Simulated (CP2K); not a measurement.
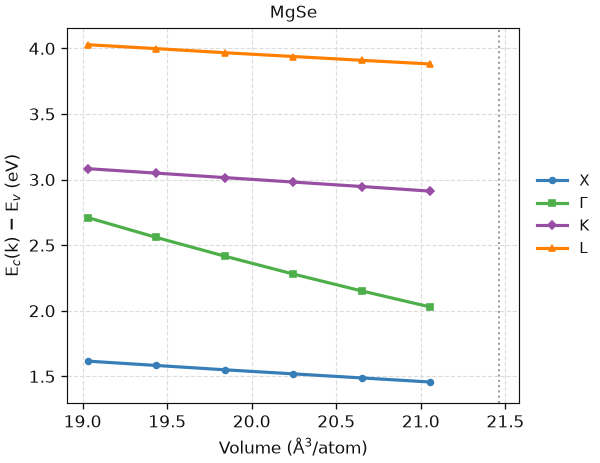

Lowest conduction level at each named k point, counted from the valence-band top at Γ. One run is left out (dotted line).

System: rocksalt MgSe, space group Fm-3m, 2 atoms in the primitive cell. The cell is scaled uniformly. Level of theory: LDA, GTH_POTENTIALS Se GTH-PADE-q6, Mg GTH-PADE-q10; TZVP-MOLOPT-PBE-GTH basis, no spin polarisation, no spin-orbit coupling, 8×8×8 k mesh; code CP2K 2026.2.

| volume | X (eV) | Γ (eV) | K (eV) | L (eV) |
| --- | --- | --- | --- | --- |
| 19.03 Å³/atom | 1.62 | 2.71 | 3.08 | 4.03 |
| 19.44 Å³/atom | 1.58 | 2.56 | 3.05 | 4.00 |
| 19.84 Å³/atom | 1.55 | 2.42 | 3.01 | 3.97 |
| 20.25 Å³/atom | 1.52 | 2.28 | 2.98 | 3.94 |
| 20.65 Å³/atom | 1.49 | 2.15 | 2.95 | 3.91 |
| 21.06 Å³/atom | 1.46 | 2.03 | 2.91 | 3.88 |

### Estimate the values at 21.46 Å³/atom.

Fits through the other points against the logarithm of the volume give 1.43 eV at X, 1.89 eV at Γ, 2.88 eV at K and 3.85 eV at L (straight lines). The run itself gives 1.43, 1.91, 2.88 and 3.85 eV, within 0.02 eV of the estimates.

The basis of atomic orbitals isn't converged, which shifts gaps and empty levels. Spin-orbit coupling is left out, which matters for Se. LDA, GGA and most meta-GGA functionals understate gaps.

Timing: 7 timed runs behind this (LDA single point; inputs of 2 atoms) needed 13 to 18 s of wall time each (median 15 s), on one thread of Arm Neoverse V1. Launch command: `OMP_NUM_THREADS=1 cp2k.psmp -i mgse_eos.inp -o mgse_eos.out`. The hosts were shared, so the times are rough.
